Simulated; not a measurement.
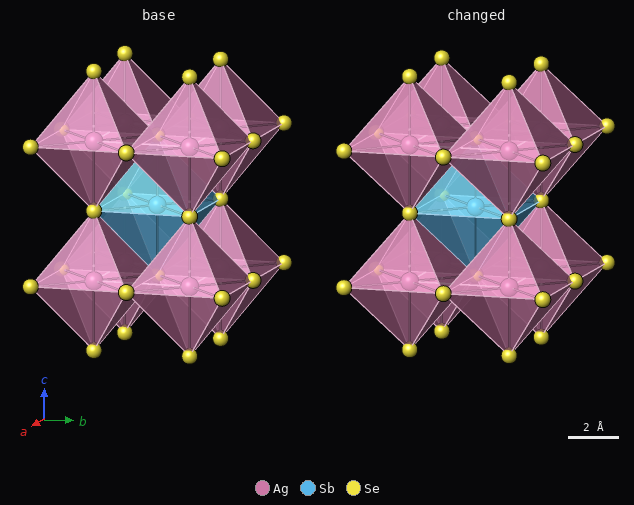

Left: a symmetric starting cell of AgSbSe2. Right: the same structure after one change, at the same scale. Style: polyhedral. Shown: the cell of the calculation, slightly off an axis.

The calculation used an electronic-structure code, DFT PBEsol, scalar-relativistic, plane waves, PAW. Set-up: plane-wave cutoff 420 eV; k-point mesh 10 × 10 × 8; occupations gaussian; smearing width 0.1 eV; no spin polarisation.

### What was changed?

The cell is strained by −2.2 % along c and +3.8 % across it (volume +5.5 %), the atoms keeping their fractional coordinates. No relaxation follows. The starting cell wasn't computed here and needn't be at equilibrium, so the pressure needn't be due to the change alone.

### How do the computed properties respond?

Among the bonded contacts that change: Ag–Se 2.894 → 2.827 to 3.006 Å, Sb–Se 2.894 → 2.827 to 3.006 Å. The space group stays P4/mmm (No. 123). The pressure is −6.3 GPa (not all of it need come from the change, since the unchanged cell can be under pressure at this level too). The principal stresses (compression positive) are −5.0 GPa along c and −6.9 GPa across it. All forces vanish by symmetry.

Run time: the PBEsol single point behind this (4 atoms in its input) needed 11 s on one thread (processor not recorded). The command was `dft run input.yaml --threads 1 --pin off --max-ram 1331MiB --backend cpu --events-out ev --progress --plain --runs-dir out`. The program was a development build.
